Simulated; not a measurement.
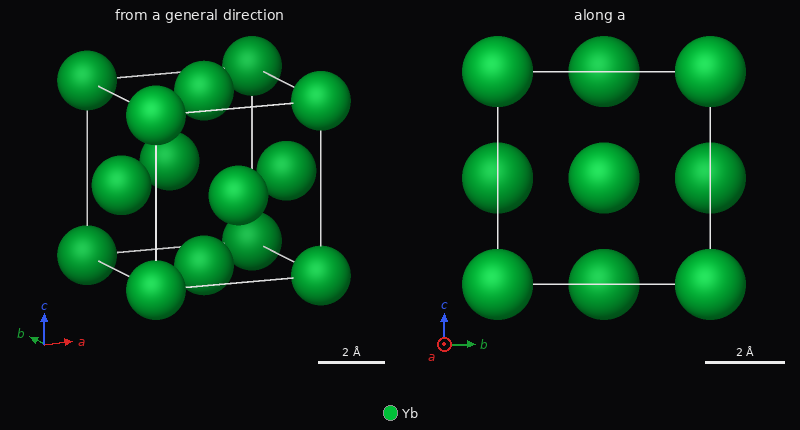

Shown here is a spheres-only view of the crystal, taken from a general direction and along the a axis. The wireframe shows the conventional unit cell.

Edges and angles: a = 5.449 Å, b = 5.449 Å, c = 5.449 Å, α = 90.00°, β = 90.00°, γ = 90.00°.

What is the cell content?

4 (ytterbium), counting shared atoms by their share.

Which of the 230 space groups is it?

Fm-3m (No. 225), with Yb on 4a.

Identify the structure type.

Face-centred cubic (Cu type).

Provenance: a structure listed in the Materials Project. Earlier steps of the study may have refined or changed the cell and positions. The program was used for an electronic-structure calculation on it.

Timing: the run behind this took 6.3 s of wall time on one thread (processor not recorded). The program was a development build.
